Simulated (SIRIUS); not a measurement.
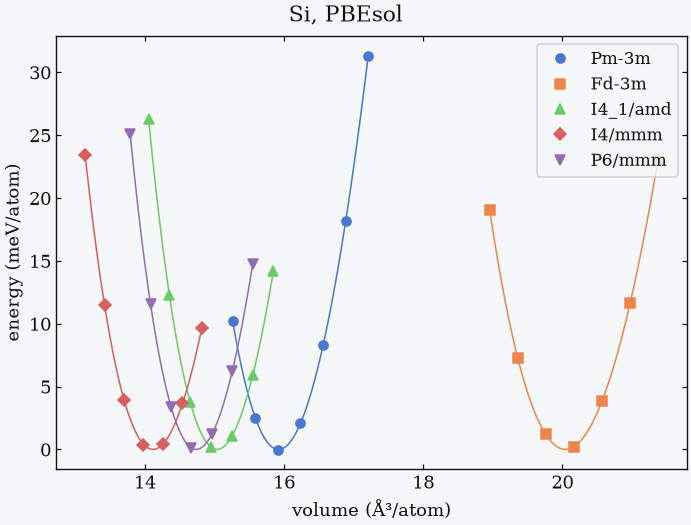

The plot gives the computed energy against volume, with one curve for each structure, for Si. Each energy curve has its own zero, so the curves don't rank the structures.

How it was computed, with SIRIUS 7.12.0: all-electron LAPW DFT, no spin polarisation; energies at scaled volumes of the given cell, shape and fractions fixed, counted from the fit's minimum, third-order Birch-Murnaghan fit. Level: PBEsol.

```json
{"setting": "occupations", "value": "Fermi–Dirac"}
{"setting": "smearing width", "value": "0.05 eV"}
{"setting": "potentials", "value": "all electron FP LAPW"}
```

Settings that differ: Pm-3m: k mesh 10×10×10; Fd-3m: k mesh 8×8×8; I4_1/amd: k mesh 11×11×11; I4/mmm: k mesh 13×13×13; P6/mmm: k mesh 12×12×11.

Order the curves by fitted equilibrium volume, smallest first.

Answer. I4/mmm 14.116, P6/mmm 14.737, I4_1/amd 15.037, Pm-3m 15.920, Fd-3m 20.042 Å³/atom.

The computed values:

Pm-3m:
```tsv
volume (Å³/atom)	energy (meV/atom)
15.26	10.21
15.59	2.53
15.91	-0.01
16.23	2.09
16.56	8.27
16.88	18.13
17.21	31.32
```

Fd-3m:
```tsv
volume (Å³/atom)	energy (meV/atom)
18.95	19.01
19.36	7.24
19.76	1.19
20.16	0.20
20.57	3.86
20.97	11.62
21.37	23.09
```

I4_1/amd:
```tsv
volume (Å³/atom)	energy (meV/atom)
14.053	26.29
14.352	12.26
14.651	3.74
14.950	0.17
15.249	1.05
15.548	5.88
15.847	14.23
```

I4/mmm:
```tsv
volume (Å³/atom)	energy (meV/atom)
13.14	23.45
13.42	11.51
13.70	3.95
13.98	0.37
14.26	0.43
14.54	3.68
14.82	9.65
```

P6/mmm:
```tsv
volume (Å³/atom)	energy (meV/atom)
13.79	25.10
14.08	11.53
14.37	3.39
14.67	0.12
14.96	1.22
15.25	6.21
15.55	14.74
```

Timing: 5 timed runs behind this (PBEsol equation of state) took 80 s to 4.3 min of wall time each (median 2.8 min), on one thread of various Arm Neoverse and Intel Xeon processors. The hosts were shared with other jobs.
